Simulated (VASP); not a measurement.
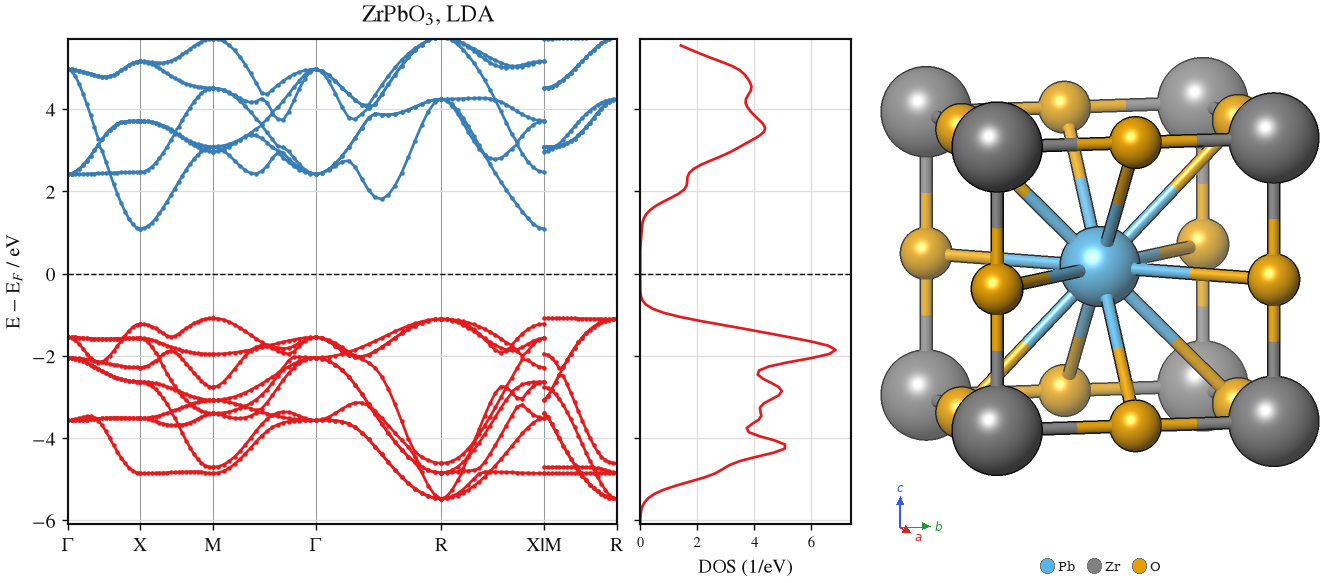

Band structure and density of states, beside the structure. Energies are counted from the Fermi level, put mid-gap where there is a gap. The DOS curve is built from the levels of the k mesh with Gaussians 0.55 eV wide, which also blur the band edges; ripples of that width can come from the mesh.

The material is cubic perovskite-type ZrPbO3, space group Pm-3m (No. 221), 5 atoms in the cell; cubic a = 4.209 Å.

Level of theory: LDA, VASP PAW LDA potentials, release 64 (Pb_d, Zr_sv, O), no spin polarisation, no spin-orbit coupling, 6×6×6 k mesh, 520 eV cutoff, Gaussian smearing of 0.02 eV; code VASP.

### Is there a gap? Give its size, its kind and where the band edges lie.

The bands leave a gap. The gap along this path is 2.17 eV and indirect, from the valence-band top at M to the conduction-band bottom at X; the smallest direct gap is 2.31 eV, at X. At R the top valence band lies only 0.02 eV lower.

### How many bands meet at the valence-band top?

The top valence level at M is a single band, not degenerate (spin aside).

### Where is the tallest peak of the filled states in the window?

Within the window shown, the tallest peak of the filled states lies 0.8 eV under the valence-band top, at about 6.9 states per eV and cell.

### How much do the top valence band and the lowest conduction band disperse along the path?

The top valence band spans 0.8 eV and the lowest conduction band 3.2 eV.

Spin-orbit coupling is left out, which matters for Pb. ZrPbO3 is cubic only at high temperature; at room temperature it is distorted.

Timing: the LDA band structure behind this (5 atoms in its input) took 2 min of wall time on 2 MPI ranks of AMD EPYC 7R43 (Zen 3). Launch command: `mpirun -np 2 vasp_std > vasp.out`. The host was shared with other jobs.
